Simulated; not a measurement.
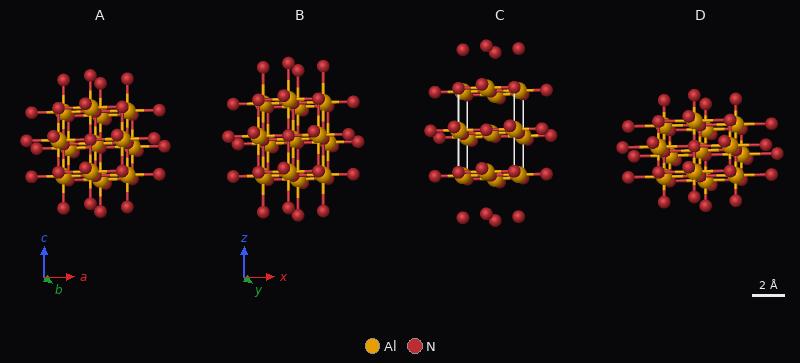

Energy scan for a crystal of AlN (Fm-3m), in which the ratio of the cell's length along z to its lengths across, counted as 1 for the reference, is changed at fixed volume (a tetragonal or Bain path), with the atoms kept at their fractional coordinates. x, y and z are the Cartesian axes of the input. The picture is a ball-and-stick view of the conventional cell (4 times the calculation's cell), seen along the b axis, with a slight tilt. Lengths and directions refer to the drawn axes.

Theory: DFT PBEsol, scalar-relativistic, plane waves, PAW. (plane-wave cutoff 420 eV; k-point mesh 10 × 10 × 10; occupations gaussian; smearing width 0.05 eV; no spin polarisation). Energies (free energies at the smearing named) are counted from the cell as listed in its source, which wasn't relaxed.

Order these geometries by energy, lowest first.

Lowest first: A (the relative ratio 1.00, 0 meV/atom), B (the relative ratio 1.20, 132 meV/atom), C (the relative ratio 1.50, 689 meV/atom), D (the relative ratio 0.707, 972 meV/atom). Over the whole scan: the lowest computed point lies at the relative ratio 1.00 (0 meV/atom). At the ends of the scan the energy is 1785 meV/atom (0.65) and 689 meV/atom (1.50). The unrelaxed reference is under a pressure of −4.5 GPa. The distortion takes the space group from Fm-3m to I4/mmm. At the relative ratio 1.50 the cell of the drawing goes a 4.069 → 3.555 Å, b 4.069 → 3.555 Å, c 4.069 → 5.332 Å.

Cost: 13 of the runs behind this (PBEsol single point; inputs of 2 atoms) needed 0.82 to 5.2 s of wall time each (median 1.3 s), on one thread of Intel Xeon Platinum 8259CL (Skylake/Cascade Lake). Launch command: `dft run input.yaml --threads 1 --pin off --max-ram 2560MiB --backend cpu --events-out ev --progress --plain --runs-dir out`. The hosts were shared with other jobs. The program was a development build.
